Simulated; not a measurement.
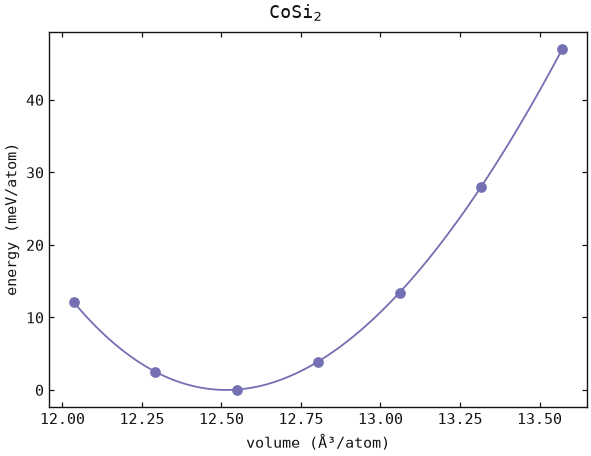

The plot gives the computed energy against volume for CoSi₂, space group Fm-3m (No. 225).

Structure:
```
CELL_PARAMETERS angstrom
0.00000 2.67800 2.67800
2.67800 0.00000 2.67800
2.67800 2.67800 0.00000
ATOMIC_POSITIONS crystal
Co 0.00000 0.00000 0.00000
Si 0.75000 0.75000 0.75000
Si 0.25000 0.25000 0.25000
```

Computed with an electronic-structure code: plane-wave DFT, collinear spins; energies at scaled volumes of the given cell, shape and fractions fixed, counted from the fit's minimum, third-order Birch-Murnaghan fit. Level: r2SCAN, collinear spin.

k mesh 9×9×9; occupations Fermi–Dirac; smearing width 0.05 eV; potentials built-in PAW; wave cutoff 500 eV; density cutoff 2000 eV.

This calculation gives: equilibrium volume 12.52 Å³/atom and bulk modulus 196 GPa.

Now the level changes from r2SCAN to PBE. The second calculation uses wave cutoff 420.0 eV. How do these quantities change?

The equilibrium volume rises from 12.52 to 12.84 Å³/atom (+2.6 %) and the bulk modulus falls from 196 to 178 GPa (−9.2 %).

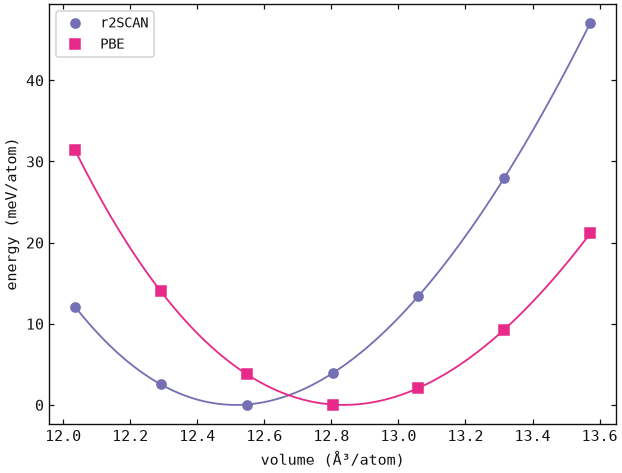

The two results together.

For r2SCAN, limits of the calculation: state may lie high.

V0 and the bulk modulus come from third-order Birch–Murnaghan fits.

Wall time of the runs with 3 atoms in the input: PBE single point (7 runs), 2.2 to 2.7 s each; r2SCAN single point (7 runs), 6.8 to 8.7 s each; PBE equation of state, 18 s; r2SCAN equation of state, 55 s. They ran on 2 threads of AMD EPYC 7R43 (Zen 3). This isn't a like-for-like benchmark. The hosts were shared with other jobs. The program was a development build.
